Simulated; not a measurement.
# Hf₅Si₆O₂₄ (cell charge −1, with a compensating background) (cell with a defect): what the fields show

Input

```
crystal:
  lattice:
    - [0.0, 6.582023392, 0.0]
    - [6.582023392, 0.0, 0.0]
    - [-3.291011696, -3.291011696, -8.9492009003]
  atoms:
    - { symbol: Hf, position: [1.0004064819, 1.0001290225, 1.0004755322] }
    - { symbol: Hf, position: [0.6670333168, 0.6666569071, 0.3336095429] }
    - { symbol: Hf, position: [0.7494211582, 0.2495261738, 0.4991067212] }
    - { symbol: Hf, position: [0.4176261164, 0.9171888721, 0.8349326639] }
    - { symbol: Hf, position: [0.0837691985, 0.5834037994, 0.1670338521] }
    - { symbol: Si, position: [0.2470113446, 0.7466425155, 0.4935932166] }
    - { symbol: Si, position: [0.9205442749, 0.4202586858, 0.8404161512] }
    - { symbol: Si, position: [0.5837017435, 0.0834399918, 0.1670360302] }
    - { symbol: Si, position: [0.1670629118, 0.1669940095, 0.3340079497] }
    - { symbol: Si, position: [0.8336322886, 0.8334146043, 0.6670243508] }
    - { symbol: Si, position: [0.5002891847, 0.4997787409, 2.99585e-05] }
    - { symbol: O, position: [0.7123312555, 0.8949791896, 0.7902981423] }
    - { symbol: O, position: [0.3758560072, 0.5608376213, 0.122126764] }
    - { symbol: O, position: [0.0207261436, 0.2182724548, 0.4380292657], spin: 0.125 }
    - { symbol: O, position: [0.312472392, 0.9803541348, 0.6285587671], spin: 0.125 }
    - { symbol: O, position: [0.9796902968, 0.6642951496, 0.9586983827] }
    - { symbol: O, position: [0.6427771044, 0.3298787155, 0.2851481787] }
    - { symbol: O, position: [0.3145021647, 0.6454794466, 0.6270860493], spin: 0.125 }
    - { symbol: O, position: [0.9798511917, 0.2941274694, 0.9585056853] }
    - { symbol: O, position: [0.6425981896, 0.9549239447, 0.2850973025] }
    - { symbol: O, position: [0.4176179789, 0.2181346518, 0.4357603879], spin: 0.125 }
    - { symbol: O, position: [0.0782236688, 0.8949762775, 0.7902285569] }
    - { symbol: O, position: [0.7468534224, 0.560876294, 0.1220534239] }
    - { symbol: O, position: [0.7719490971, 0.5888823114, 0.54373794] }
    - { symbol: O, position: [0.4499041471, 0.250491162, 0.8983854999], spin: 0.125 }
    - { symbol: O, position: [0.1062494088, 0.9203963198, 0.2120504437] }
    - { symbol: O, position: [0.3729795375, 0.6874916662, 0.3754366442] }
    - { symbol: O, position: [0.0221617781, 0.3530983925, 0.7053985882], spin: 0.125 }
    - { symbol: O, position: [0.7121247491, 0.0242904813, 0.048954724] }
    - { symbol: O, position: [0.002854298, 0.6878172264, 0.3754836508] }
    - { symbol: O, position: [0.6867799082, 0.3550015034, 0.7096381616], spin: 0.125 }
    - { symbol: O, position: [0.3372188649, 0.0241911206, 0.0489310393] }
    - { symbol: O, position: [0.1059657392, 0.2913704849, 0.2118994596] }
    - { symbol: O, position: [0.7718601878, 0.9548997585, 0.5438532334] }
    - { symbol: O, position: [0.4477524578, 0.6472290316, 0.8970418073], spin: 0.125 }
  host:
    lattice:
      - [-3.291011696, 3.291011696, 2.9830669668]
      - [3.291011696, -3.291011696, 2.9830669668]
      - [3.291011696, 3.291011696, -2.9830669668]
    atoms:
      - { symbol: Hf, position: [0.0, 0.0, 0.0] }
      - { symbol: Hf, position: [0.75, 0.25, 0.5] }
      - { symbol: Si, position: [0.25, 0.75, 0.5] }
      - { symbol: Si, position: [0.5, 0.5, 0.0] }
      - { symbol: O, position: [0.1333334023, 0.3181250513, 0.815208351] }
      - { symbol: O, position: [0.0681250513, 0.7529167003, 0.684791649] }
      - { symbol: O, position: [0.0681250513, 0.3833334023, 0.315208351] }
      - { symbol: O, position: [0.5029167003, 0.3181250513, 0.184791649] }
      - { symbol: O, position: [0.6818749487, 0.4970832997, 0.815208351] }
      - { symbol: O, position: [0.6166665977, 0.9318749487, 0.684791649] }
      - { symbol: O, position: [0.2470832997, 0.9318749487, 0.315208351] }
      - { symbol: O, position: [0.6818749487, 0.8666665977, 0.184791649] }
total_charge: -1
basis:
  ecutwfc: 420
  xc_grid: 2
kpoints:
  mp_grid: { grid: [2, 2, 2], shift: [0.0, 0.0, 0.0] }
hamiltonian:
  xc: pbesol
scf:
  occupations: { method: gaussian, width: 0.02 }
  lower_state_search: "off"
output:
  forces: true
  stress: false
  eigenvalues: true
  populations: true
  charged_corrections:
    defect_position: [0.33333333, 0.33333333, 0.66666667]
    epsilon: [[12.0171, 0.0, 0.0], [0.0, 12.0171, 0.0], [0.0, 0.0, 11.9651]]
  write_density: true
  write_potential: true
  elf: true
  volumetric_format: npy
magnetization:
  spin_polarized: true
relax:
  adjacent_minimum: "off"
  f_tol: 0.03
  max_steps: 40
```

Run with:

```sh
dft run input.yaml --threads 8 --pin off --max-ram 16384MiB --backend cpu --events-out ev --progress --plain --runs-dir out
```

The fields are those of the run's last geometry, not of the input's.

Spin-polarised.

Computed with DFT PBEsol, scalar-relativistic, plane waves, PAW.

The density is the valence pseudo-density of a PAW calculation; it isn't the true density close to the nuclei.

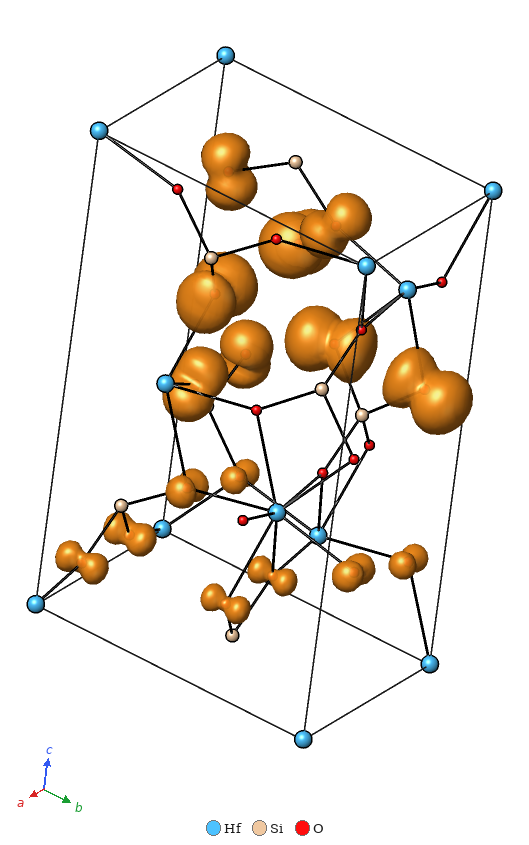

Figure 1. Isosurface of the spin density at +0.04 e/Å³ (orange), seen slightly off an axis. Sticks mark near contacts.

Q: Which atoms carry the moments, and with what signs?

A: The largest spin moments sit on O: +0.4 μB (×4) in one cell of 35 atoms, with smaller moments on other sites: O (up to +0.13 μB): parallel main moments (a ferromagnetic arrangement) in this solution. The cell of the calculation (35 atoms) carries 3.0 μB of net spin moment.

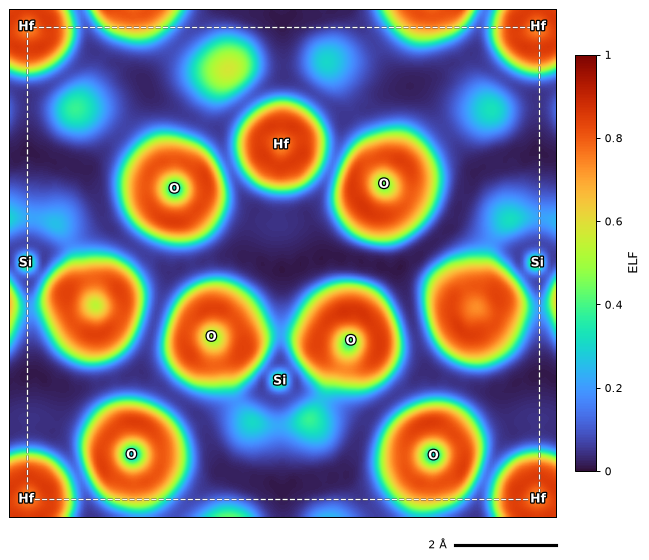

Figure 2. ELF on the (110) plane of the calculation cell.

Q: Read the bonding off the picture.

A: Atoms in the plane: Hf, Si and O. Atoms just off the plane (O, 0.3 Å away) can leave unmarked features too. Si–O (1.62 Å): the ELF peaks at about 0.85 between the atoms. Hf–O (2.18 Å): the ELF peaks at about 0.85 in the valence shell of O, 0.6 Å from its nucleus, and drops to about 0.15 between the two atoms; no shared electron pair shows on this line. Hf–O (2.24 Å): the ELF peaks at about 0.85 in the valence shell of O, 0.6 Å from its nucleus, and drops to about 0.15 between the two atoms; no localised pair shows between them. Hf–O (2.29 Å): the ELF peaks at about 0.85 in the valence shell of O, 0.7 Å from its nucleus, and drops to about 0.15 between the two atoms (no localised pair shows between them). The features right at Hf lie inside the PAW spheres, where the map follows smoothed inner orbitals and isn't to be read closely.

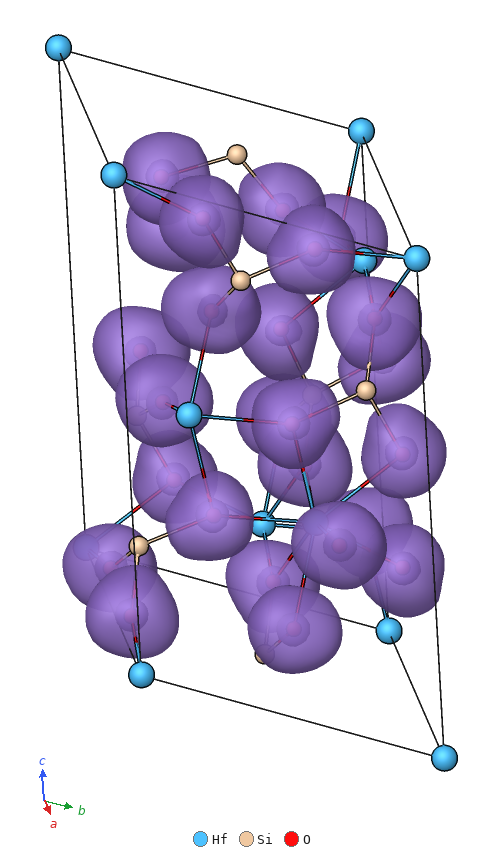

Figure 3. Isosurface of the ELF at 0.65 (purple), seen at an oblique angle. Only the valence region is drawn (cores and ρ < 0.01 e/Å³ removed). Sticks mark near contacts.

Q: Where are the electrons localised?

A: At this value the surface marks out 24 regions on O in which the atom's valence shell and bonds are merged, counted in one cell of 35 atoms. Any copies at cell faces, edges or corners count once. Along the contacts the grid gives the following. Si–O (1.59 Å): the ELF peaks at about 0.85 between the atoms. Hf–O (2.05 Å): the ELF peaks at about 0.85 in the valence shell of O, 0.6 Å from its nucleus, and drops to about 0.20 between the two atoms: no localised pair shows between them.

Q: Does the calculation make it a metal, or give it a gap?

A: It is metallic or semimetallic at this level of theory: no gap opens.

Time and hardware: the PBEsol relaxation behind this (35 atoms in its input) took 63 s of wall time on 8 threads of Arm Neoverse V2, with a peak memory of 2.8 GiB. The machine was shared with other jobs. The program was a development build.
